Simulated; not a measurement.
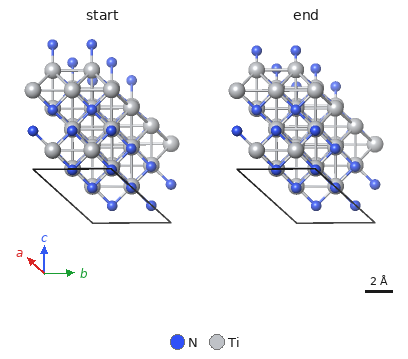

The structure of a slab of composition Ti$_{4}$N$_{5}$ (cut from the Fm-3m phase) before (left) and after (right) a constrained relaxation, at one scale.

The picture is a ball-and-stick view of the 3 × 2 repeat of the cell, outlined in the plane, without the vacuum, seen from a free direction.

Case: N put at a top Ti site. The slab is the (1 1 1) face of TiN with N on it. 4 atoms are held fixed.

All numbers below come from DFT PBEsol, scalar-relativistic, plane waves, PAW. Set-up: plane-wave cutoff 420 eV; k-point mesh 12 × 12 × 1; occupations gaussian; smearing width 0.1 eV; no spin polarisation; dipole correction; atoms relaxed in a fixed cell; force threshold 0.03 eV/Å; at most 70 steps.

**What changed between the two?**

An N atom moves most: 0.55 Å along the normal (−c). Largest moves by element: N 0.55 Å, Ti 0.04 Å. The cell doesn't change. Among the contacts that change: N–Ti 2.320 → 1.729 Å, Ti–Ti 2.870 → 2.933 Å, N–Ti 2.017 → 2.051 Å, Ti–Ti 2.981 → 2.951 Å. Among the angles between lasting bonds that change: Ti–N–Ti 95.0° → 92.9°. Over 5 geometry steps the energy falls by 1.671 eV per cell of the calculation. Largest force component left free by the constraints: 3.8 eV/Å at the start, 0.023 eV/Å at the end. The run took 35 s on 2 threads of Intel(R) Xeon(R) 6975P-C (Granite Rapids) (shared host), peak memory 0.55 GiB.

Limits of the set-up: the cell has an odd number of electrons but was run without spin polarisation; the periodic images lie only 3.0 Å apart, so the values are limited by the cell's size.
